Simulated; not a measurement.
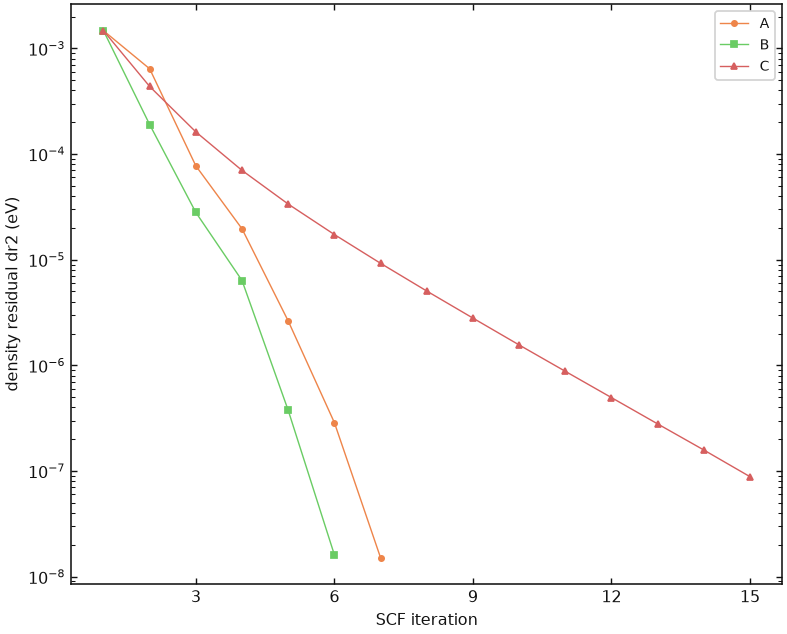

Several SCF runs on one cell, each with SCF settings of its own.
- system: HgTe (F-43m, 2 atoms in the cell)
- method: DFT, PBE, PAW, plane waves, scalar-relativistic; cutoff 420 eV, 6×6×6 k-mesh, Fermi–Dirac smearing of 0.02 eV
All start from atomic densities corrected by a trained network.

A: MSR1 mixing, preconditioner kerker
B: default SCF settings
C: linear mixing, beta 0.7, Kerker

How did each run end?

Answer. Run B converged in 6 iterations. Run A converged in 7 iterations. Run C converged in 15 iterations.

The converged runs agree in energy within 1 meV per atom.

Timing: 3 timed runs behind this (inputs of 2 atoms) took 1.1 to 1.5 s of wall time each, on 2 threads of Arm Neoverse V2. The hosts were shared with other jobs. The program was a development build.
